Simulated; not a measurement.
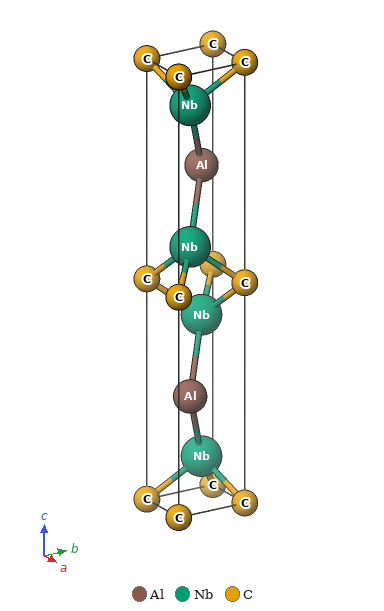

Ball-and-stick representation of a periodic structure, projected slightly off an axis. The conventional unit cell is drawn as a box. Cell: a = 3.10 Å, b = 3.10 Å, c = 13.96 Å, α = 90.00°, β = 90.00°, γ = 120.00°.

It goes back to a structure listed in the Materials Project. Earlier steps of the study may have refined or changed the cell and positions. The program was used for an electronic-structure calculation on it.

> What can be read from this drawing?

Formula: Nb₂AlC. Its lattice is primitive hexagonal, its space group P6_3/mmc (No. 194). There are 8 atoms in the cell: 4 Nb, 2 Al, 2 C. The coordination shell of Al holds six Nb at about 2.9 Å. About every Nb there are three Al and three C (about 2.9 Å to Al, 2.2 Å to C). C bonds to six Nb in an octahedral arrangement at about 2.2 Å. Some metal-metal contacts may not be counted. The bonds build a three-dimensional framework.

Level of theory: DFT r2SCAN, scalar-relativistic, plane waves, PAW. Settings were a 500 eV plane-wave basis, a 12×12×4 k-point grid, Gaussian smearing of 0.1 eV, no spin polarisation.

> Metal or not?

No gap: in this calculation bands cross the Fermi level.

> Predict the Bader charges.

Nb +1.06 e; Al -0.28 e; C -1.84 e.

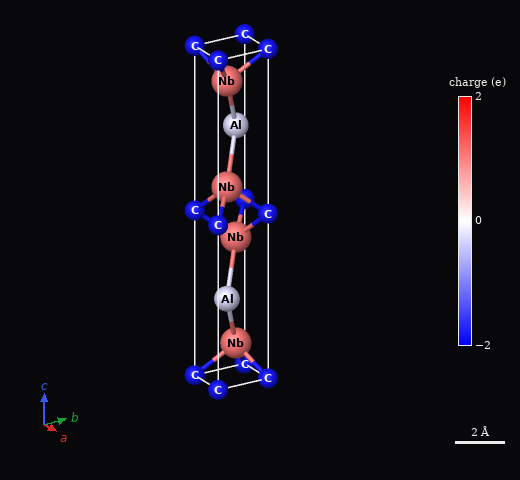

The atoms coloured by those charges. The run's cell of 8 atoms is drawn.

> Is this the optimised geometry for these settings?

Yes. All forces vanish to within 0.01 eV/Å. The pressure is 0.0 GPa, close to zero.

Cost: the r2SCAN single point behind this (8 atoms in its input) needed 2.1 min (wall time) on 2 threads of virtual AMD Turin (Zen 5), with a peak memory of 1.1 GiB. Launch command: `dft run input.yaml --threads 2 --pin off --max-ram 5120MiB --backend cpu --events-out ev --progress --plain --runs-dir out`. The host was shared, and the program was a development build.
